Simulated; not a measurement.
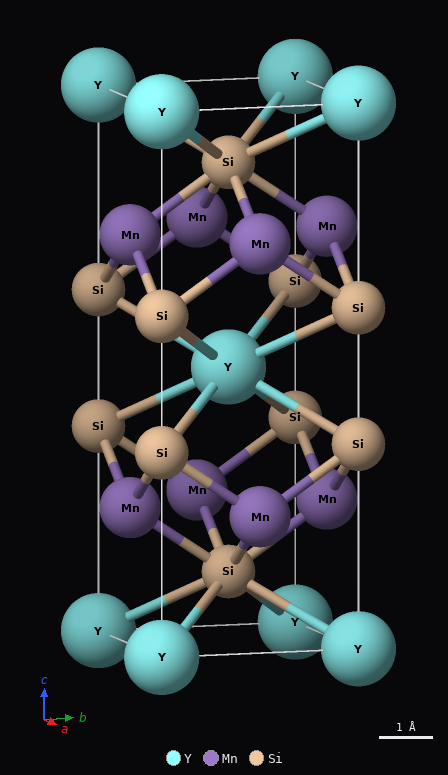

The image is a ball-and-stick drawing of a crystal, viewed slightly off an axis. Atoms at the boundary of the conventional unit cell (the box) are drawn once for each face, edge or corner they touch.

### What composition does the cell have?

YMn₂Si₂. The cell holds 2 Y, 4 Mn, 4 Si, counting shared atoms by their share.

### What kind of lattice is this?

Body-centred tetragonal.

### Determine the space group.

I4/mmm (No. 139), with Y on 2a, Mn on 4d and Si on 4e.

The cell started as a structure as deposited in the Crystallography Open Database. Earlier steps of the study may have refined or changed the cell and positions. It was run through an electronic-structure code as a DFT input.

The run behind this (5 atoms in its input) took 3.4 min (wall time) on 2 threads (processor not recorded). The program was a development build.
